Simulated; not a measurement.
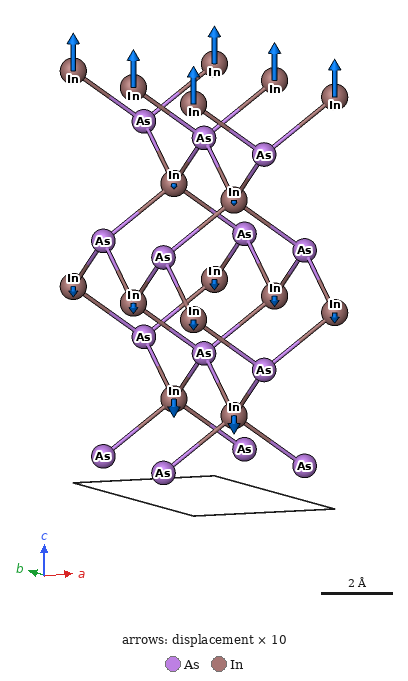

A relaxation of a slab of composition InAs (cut from the F-43m phase). The starting structure is drawn; blue arrows show the displacements, magnified 10 times.

Style: ball-and-stick. Shown: the 1 × 2 repeat of the cell, outlined in the plane, without the vacuum, slightly off an axis.

Case: (1 0 0) slab, atoms relaxed. The slab is the (1 0 0) face of InAs.

Method: DFT PBE, scalar-relativistic, plane waves, PAW. (plane-wave cutoff 420 eV; k-point mesh 8 × 8 × 1; occupations gaussian; smearing width 0.1 eV; no spin polarisation; dipole correction; atoms relaxed in a fixed cell; force threshold 0.02 eV/Å; at most 60 steps)

> What did the optimiser do to the structure, and how much energy did it gain?

After 3 geometry steps the energy has fallen by 41.2 meV per cell of the calculation. The largest force component goes from 0.46 to 0.0052 eV/Å. The atom that moves furthest relative to the layer's centre is an In atom (0.11 Å along the normal (+c)). Largest moves by element: In 0.11 Å, As 0.01 Å. The lattice vectors keep their values. Near-neighbour distances that change, for instance: As–In 2.679 → 2.745 Å, As–In 2.679 → 2.716 Å, As–In 2.679 → 2.652 Å, As–In 2.679 → 2.695 Å. Bond angles that change, for instance: In–As–In 109.5° → 105.7°, As–In–As 109.5° → 105.7°, As–In–As 109.5° → 107.3°.

Timing: the PBE relaxation behind this (8 atoms in its input) took 4 min on one thread of Intel Xeon Platinum 8488C (Sapphire Rapids), with a peak memory of 1 GiB. Launch command: `dft run input.yaml --threads 1 --pin off --max-ram 2560MiB --backend cpu --events-out ev --progress --plain --runs-dir out`. The host was shared, and the program was a development build.
